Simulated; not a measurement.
# Cu (Copper) (Fm-3m): reference runs, part 2 of 2

**4. Single point, PBE, 11.10 Å³/atom (volume scaled by 0.94)**

Input file input.yaml:

```yaml
crystal:
  lattice:
    - [0.0, 1.7706018915, 1.7706018915]
    - [1.7706018915, 0.0, 1.7706018915]
    - [1.7706018915, 1.7706018915, 0.0]
  atoms:
    - { symbol: Cu, position: [0.0, 0.0, 0.0] }
hamiltonian:
  xc: pbe
  pseudopotentials: { kind: paw }
kpoints:
  mp_grid: { grid: [13, 13, 13] }
scf:
  occupations: { method: fermi_dirac, width: 0.05 }
output:
  forces: true
  stress: true
  eigenvalues: true
```

The run is started by

```
> dft run input.yaml --threads 1 --pin off --max-ram 2560MiB --backend cpu --events-out ev --progress --plain --runs-dir out
```

It took 1.1 s on 1 thread of Intel Xeon Platinum 8259CL at 2.50GHz (Skylake/Cascade Lake), shared host; peak memory 0.41 GiB.

It converged, with:

* Free energy: -6625.1459 eV
* Pressure: 12.5 GPa
* Band gap on the k mesh: none (metal or under the smearing width)

**5. Single point, PBE, 11.34 Å³/atom (volume scaled by 0.96)**

input.yaml, as its differences from that of step 4:

```diff
@@ -2,5 +2,5 @@
   lattice:
-    - [0.0, 1.7706018915, 1.7706018915]
-    - [1.7706018915, 0.0, 1.7706018915]
-    - [1.7706018915, 1.7706018915, 0.0]
+    - [0.0, 1.7830713297, 1.7830713297]
+    - [1.7830713297, 0.0, 1.7830713297]
+    - [1.7830713297, 1.7830713297, 0.0]
   atoms:
```

The run is started by

```
> dft run input.yaml --threads 1 --pin off --max-ram 2560MiB --backend cpu --events-out ev --progress --plain --runs-dir out
```

Wall time 1.2 s (1 thread of Intel Xeon Platinum 8259CL at 2.50GHz (Skylake/Cascade Lake), shared host); peak memory 0.4 GiB.

It converged, with:

* Free energy: -6625.1613 eV
* Pressure: 8.4 GPa
* Band gap on the k mesh: none (metal or under the smearing width)

**6. Single point, PBE, 11.57 Å³/atom (volume scaled by 0.98)**

input.yaml, as its differences from that of step 5:

```diff
@@ -2,5 +2,5 @@
   lattice:
-    - [0.0, 1.7830713297, 1.7830713297]
-    - [1.7830713297, 0.0, 1.7830713297]
-    - [1.7830713297, 1.7830713297, 0.0]
+    - [0.0, 1.795368762, 1.795368762]
+    - [1.795368762, 0.0, 1.795368762]
+    - [1.795368762, 1.795368762, 0.0]
   atoms:
```

Potentials or basis: built-in PAW.

The run is started by

```
> dft run input.yaml --threads 1 --pin off --max-ram 2560MiB --backend cpu --events-out ev --progress --plain --runs-dir out
```

Wall time 1.1 s (1 thread of Intel Xeon Platinum 8259CL at 2.50GHz (Skylake/Cascade Lake), shared host); peak memory 0.41 GiB.

The run converged. Its results:

```yaml
Free_energy: -6625.1711 eV
Pressure: 4.9 GPa
Band_gap_on_the_k_mesh: none (metal or under the smearing width)
```

**7. Single point, PBE, 11.81 Å³/atom**

input.yaml, as its differences from that of step 6:

```diff
@@ -2,5 +2,5 @@
   lattice:
-    - [0.0, 1.795368762, 1.795368762]
-    - [1.795368762, 0.0, 1.795368762]
-    - [1.795368762, 1.795368762, 0.0]
+    - [0.0, 1.8075, 1.8075]
+    - [1.8075, 0.0, 1.8075]
+    - [1.8075, 1.8075, 0.0]
   atoms:
```

Potentials or basis: built-in PAW.

The run is started by

```
> dft run input.yaml --threads 1 --pin off --max-ram 2560MiB --backend cpu --events-out ev --progress --plain --runs-dir out
```

The program printed:

```text
Warning: RAYON_NUM_THREADS=1 ignored (pool sized by the plan → 1); use --threads N
Engine: dft, x86_64-unknown-linux-gnu
Pseudopotentials: kind: paw
Pseudopotential: Cu, paw, valence charge 19, recommended cutoff 420 eV (normal), Cu.paw
Functional definition: PBE
  parameter kappa = 0.804
  parameter beta = 0.06672455060314922
  exchange = pbe_x(kappa = kappa, mu = beta*pi^2/3)
  correlation = pbe_c(beta = beta)
Crystal: 1 atoms, lattice volume = 11.810 Å³
Basis set: ecut = 420 eV, 259 PW (Γ), exchange–correlation on 36×36×36 points (8 copies of the dense FFT grid, shifted against one another)
Bands: 14, of which v1, the nominal top of the filled ones, is band 10 counted from 1 (9 counted from 0)
Symmetry: 48 space group operations
Space group: Fm-3m (ITA 225), of the structure as read, at distance tolerance 2.3e-5 Å
k-points: 84 of 2197
Non-local potential: Cu, projectors of the file, l = 0: 3, l = 1: 2, l = 2: 3, l = 3: 1
PAW form: soft (Blöchl's): semilocal exchange-correlation on the pseudo side does not see the compensation charge
PAW one-centre angular grid: Cu, 590 points (default); XC on 64 Gauss nodes
Initial density: superposition of atomic densities (neutral atoms: chi_scale 0, normalization atom), corrected by the library's trained network
Initial wavefunctions: pseudopotential atomic-orbital guess
Functional: x = pbe(κ = 0.804, μ = 0.2195149727645171), c = pbe(β = 0.06672455060314922)
SCF iter   1: F=—  HF=-6625.175672 eV  |F-HF|=—  |Δ(HF+E_count)|=         —  Δρ=7.24e-4  dr2=1.37e-5  ethr=1.77e-3  ⟨swp⟩=5.7  Hψ=5943  notcnv=0
preconditioner: auto → none  [insulator: Δε(μ)=0.196 eV  Ē_g=17.015 eV  σ=0.050 eV  W_gap=0.53  n_scr=0 (ndim 8)  ℏωp=35.8 eV  f_vac=0.000  D(μ)=0.32/eV (n_scr^D=0)  ε∞_Penn≈5.4]
SCF iter   2: F=—  HF=-6625.175793 eV  |F-HF|=—  |Δ(HF+E_count)|=   1.22e-4  Δρ=3.88e-4  dr2=4.86e-6  ethr=7.23e-8  ⟨swp⟩=3.2  Hψ=3098  notcnv=0
SCF iter   3: F=—  HF=-6625.175806 eV  |F-HF|=—  |Δ(HF+E_count)|=   1.25e-5  Δρ=1.48e-4  dr2=6.78e-7  ethr=2.56e-8  ⟨swp⟩=2.0  Hψ=1595  notcnv=0
iter 4 did not close the SCF: its close was put off for the readings that it lacked (scf_convergence_deferred on its scf_iter line)
SCF iter   4: F=-6625.175807 eV  HF=-6625.175807 eV  |F-HF|=3.10e-9  |Δ(HF+E_count)|=   1.65e-6  Δρ=8.92e-6  dr2=1.79e-9  ethr=3.57e-9  ⟨swp⟩=2.2  Hψ=1592  notcnv=0
iter 5 did not close the SCF: its close was put off for the readings that it lacked (scf_convergence_deferred on its scf_iter line)
SCF iter   5: F=-6625.175807 eV  HF=-6625.175807 eV  |F-HF|=9.90e-10  |Δ(HF+E_count)|=   6.45e-9  Δρ=1.96e-6  dr2=1.23e-10  ethr=9.42e-12  ⟨swp⟩=2.0  Hψ=1869  notcnv=0
SCF iter   6: F=-6625.175807 eV  HF=-6625.175807 eV  |F-HF|=3.64e-12  |Δ(HF+E_count)|=  2.73e-12  Δρ=7.09e-8  dr2=2.43e-13  ethr=1.00e-12  ⟨swp⟩=1.6  Hψ=3759  notcnv=0
SCF 1 converged in 6 iterations: F = -6625.175807 eV  dr2 = 2.43e-13
SCF converged after 6 iterations
Free energy (F): -6625.175807 eV
Harris-Foulkes:  -6625.175807 eV  (|F-HF|=3.64e-12)
Internal energy: -6625.173094 eV  (E = F + TS)
E sigma→0 (E₀):  -6625.174451 eV
Entropy (-TS):   -0.002713 eV (-2.713 meV/atom)
Fermi energy:    16.946939 eV
--- Per-component energies (eV) ---
  E_band       = -359.426511
  E_kinetic    = 299.940335
  E_local      = -4050.170711  (includes V_loc(G=0)·N_el)
  E_nonlocal   = 389.683630
  E_hartree    = 1784.166930
  E_xc         = -89.597956
  E_vxc        = -115.627687  (∫ρ·V_xc dr)
  E_paw        = -1662.741920  (= ΣΔE_a)
  E_vpaw       = -451.586267  (= ΣTr[D̂ρ^β])
  E_aug_tail   = 0.000295  (compensation charges beyond the density's cutoff)
  E_ewald      = -3296.453696
  E_smearing   = -0.002713  (= −TS)
  E_closure    = -0.000000  (closes the sum)
  Σ components = -6625.175807   (vs F -6625.175807, Δ=0.00e0)
--- Forces (eV/Å), atoms counted from 1 ---
  atom   1  Cu    -0.00000000     0.00000000     0.00000000
  max |Σ_I F_I| component: 4.52e-32 eV/Å
--- Stress (GPa, compression-positive) ---
        1.667565       0.000000       0.000000
        0.000000       1.667565       0.000000
        0.000000       0.000000       1.667565
  P = ⅓ Tr σ = 1.6676 GPa (16.676 kbar)
--- Band table (eV; the first three rows and the last of 84) ---
  k-point 0: bands = ["-95.8137", "-53.1253", "-53.1253", "-53.1253", "7.3572", "13.7616", "13.7616", "13.7616", "14.5944", "14.5944", "39.3746", "41.8735", "41.8735", "41.8735"]
  k-point 1: bands = ["-95.8128", "-53.1314", "-53.1262", "-53.1262", "7.5727", "13.7160", "13.8019", "13.8019", "14.5791", "14.5791", "37.8875", "40.2410", "41.2611", "41.2611"]
  k-point 2: bands = ["-95.8106", "-53.1485", "-53.1287", "-53.1287", "8.2046", "13.6043", "13.8891", "13.8891", "14.5648", "14.5648", "34.0297", "39.8390", "40.3439", "40.3439"]
  k-point 83: bands = ["-95.7955", "-53.2013", "-53.1925", "-53.1655", "12.6393", "13.1137", "13.3546", "14.5663", "15.2837", "21.6300", "23.5888", "25.5611", "26.0284", "43.8730"]
```

Run time: 1.1 s. Hardware: 1 thread of Intel Xeon Platinum 8259CL at 2.50GHz (Skylake/Cascade Lake), shared host; peak memory 0.39 GiB.

Results:

```yaml
Free_energy: -6625.1758 eV
Pressure: 1.7 GPa
Band_gap_on_the_k_mesh: none (metal or under the smearing width)
```

**8. Single point, PBE, 12.05 Å³/atom (volume scaled by 1.02)**

input.yaml, as its differences from that of step 7:

```diff
@@ -2,5 +2,5 @@
   lattice:
-    - [0.0, 1.8075, 1.8075]
-    - [1.8075, 0.0, 1.8075]
-    - [1.8075, 1.8075, 0.0]
+    - [0.0, 1.8194705475, 1.8194705475]
+    - [1.8194705475, 0.0, 1.8194705475]
+    - [1.8194705475, 1.8194705475, 0.0]
   atoms:
```

The run is started by

```
> dft run input.yaml --threads 1 --pin off --max-ram 2560MiB --backend cpu --events-out ev --progress --plain --runs-dir out
```

Wall time 1.1 s (1 thread of Intel Xeon Platinum 8259CL at 2.50GHz (Skylake/Cascade Lake), shared host); peak memory 0.4 GiB.

Results (log left out):

```yaml
Free_energy: -6625.1761 eV
Pressure: -1.2 GPa
Band_gap_on_the_k_mesh: none (metal or under the smearing width)
```

**9. Single point, PBE, 12.28 Å³/atom (volume scaled by 1.04)**

input.yaml, as its differences from that of step 8:

```diff
@@ -2,5 +2,5 @@
   lattice:
-    - [0.0, 1.8194705475, 1.8194705475]
-    - [1.8194705475, 0.0, 1.8194705475]
-    - [1.8194705475, 1.8194705475, 0.0]
+    - [0.0, 1.8312856224, 1.8312856224]
+    - [1.8312856224, 0.0, 1.8312856224]
+    - [1.8312856224, 1.8312856224, 0.0]
   atoms:
```

Potentials or basis: built-in PAW.

The run is started by

```
> dft run input.yaml --threads 1 --pin off --max-ram 2560MiB --backend cpu --events-out ev --progress --plain --runs-dir out
```

Run time: 1.1 s. Hardware: 1 thread of Intel Xeon Platinum 8259CL at 2.50GHz (Skylake/Cascade Lake), shared host; peak memory 0.41 GiB.

It converged, with:

```yaml
Free_energy: -6625.1725 eV
Pressure: -3.7 GPa
Band_gap_on_the_k_mesh: none (metal or under the smearing width)
```

**10. Single point, PBE, 12.52 Å³/atom (volume scaled by 1.06)**

input.yaml, as its differences from that of step 9:

```diff
@@ -2,5 +2,5 @@
   lattice:
-    - [0.0, 1.8312856224, 1.8312856224]
-    - [1.8312856224, 0.0, 1.8312856224]
-    - [1.8312856224, 1.8312856224, 0.0]
+    - [0.0, 1.8429501765, 1.8429501765]
+    - [1.8429501765, 0.0, 1.8429501765]
+    - [1.8429501765, 1.8429501765, 0.0]
   atoms:
```

The run is started by

```
> dft run input.yaml --threads 1 --pin off --max-ram 2560MiB --backend cpu --events-out ev --progress --plain --runs-dir out
```

It took 1.1 s on 1 thread of Intel Xeon Platinum 8259CL at 2.50GHz (Skylake/Cascade Lake), shared host; peak memory 0.41 GiB.

It converged, with:

* Free energy: -6625.1654 eV
* Pressure: -5.9 GPa
* Band gap on the k mesh: none (metal or under the smearing width)

**11. Equation of state, PBE**

Potentials or basis: built-in PAW.

No new run: the results of the series are fitted here.

Results:

* Equilibrium volume: 11.95 Å³/atom
* Bulk modulus: 142 GPa
* Pressure derivative of the bulk modulus: 5.0

Energy against volume, from the lowest point:
| volume (Å³/atom) | energy (meV/atom) |
| --- | --- |
| 11.102 | 30.22 |
| 11.338 | 14.85 |
| 11.574 | 5.09 |
| 11.810 | 0.33 |
| 12.047 | 0.00 |
| 12.283 | 3.60 |
| 12.519 | 10.69 |

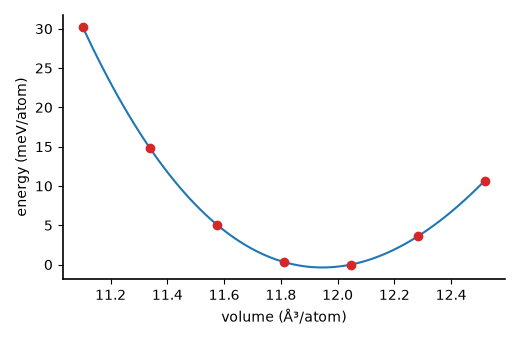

E(V) and its fit.

PBE usually gives volumes a little too large and moduli too small. Zero-point motion and thermal expansion aren't in these numbers.

**12. Overview**

```csv
task,cell,gap on the mesh (eV),pressure (GPa)
single point,as given,none,1.7
single point,cell strained at random at fixed volume,none,1.7
equation of state,as given,-,-
```

Alike in all rows: level PBE; potentials or basis built-in PAW; no spin polarisation; k mesh 13 × 13 × 13; cutoff (eV) 420; smearing fermi-dirac 0.05 eV.

Absolute energies hang on the potentials; compare differences alone.
